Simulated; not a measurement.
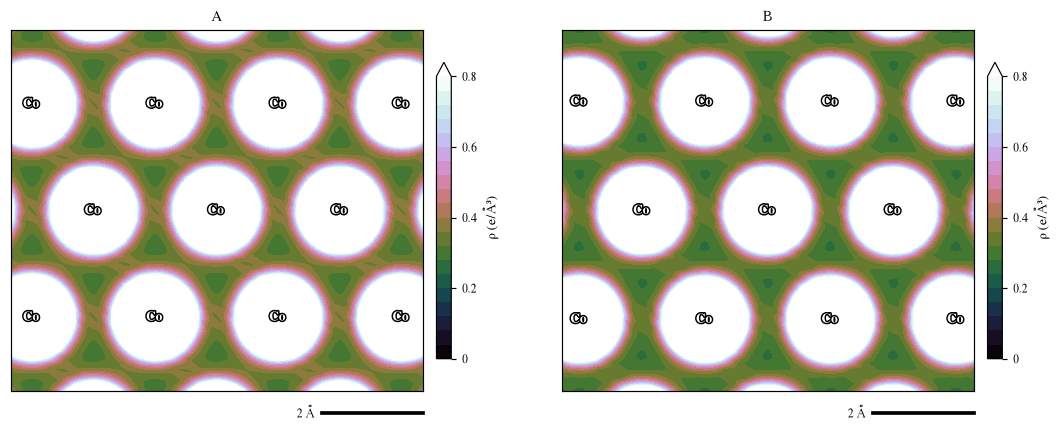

Co. The valence charge density (pseudo) of two cells that differ in size, on the (001) plane of each (indices in the axes of the calculation cell), at one length scale and on one colour scale; one has 10.5 and the other 11.1 Å³ an atom.

Method: Kohn-Sham DFT of a periodic cell, r2SCAN with D3(BJ), built-in PAW.

The larger cell:

```yaml
crystal:
  lattice:
    - [2.50307, 0.00000, 0.00000]
    - [-1.25154, 2.16772, 0.00000]
    - [0.00000, 0.00000, 8.19467]
  atoms:
    - { symbol: Co, position: [0.66667, 0.33333, 0.75000] }
    - { symbol: Co, position: [0.00000, 0.00000, 0.50000] }
    - { symbol: Co, position: [0.33333, 0.66667, 0.25000] }
    - { symbol: Co, position: [0.00000, 0.00000, 0.00000] }
```

The smaller cell: a = 2.454 Å, b = 2.454 Å, c = 8.034 Å, α = 90.00°, β = 90.00°, γ = 120.00°.

Which panel shows the smaller cell, and what does the compression change?

Panel A is the smaller cell, by 6 % in volume. From the larger cell to the smaller, the shortest Co–Co contact goes from 2.50 to 2.45 Å, and the density at its midpoint from 0.32 to 0.35 e/Å³; the pressure goes from −11 to 1.4 GPa.

Cost: of two timed runs behind this (r2SCAN+D3(BJ) single point; inputs of 4 atoms), the shorter took 28 s of wall time and the longer 30 s, on 2 threads of AMD EPYC 7B13 (Zen 3). Launch command: `dft run input.yaml --threads 2 --pin off --max-ram 5120MiB --backend cpu --events-out ev --progress --plain --runs-dir out`. The hosts were shared, and the program was a development build.
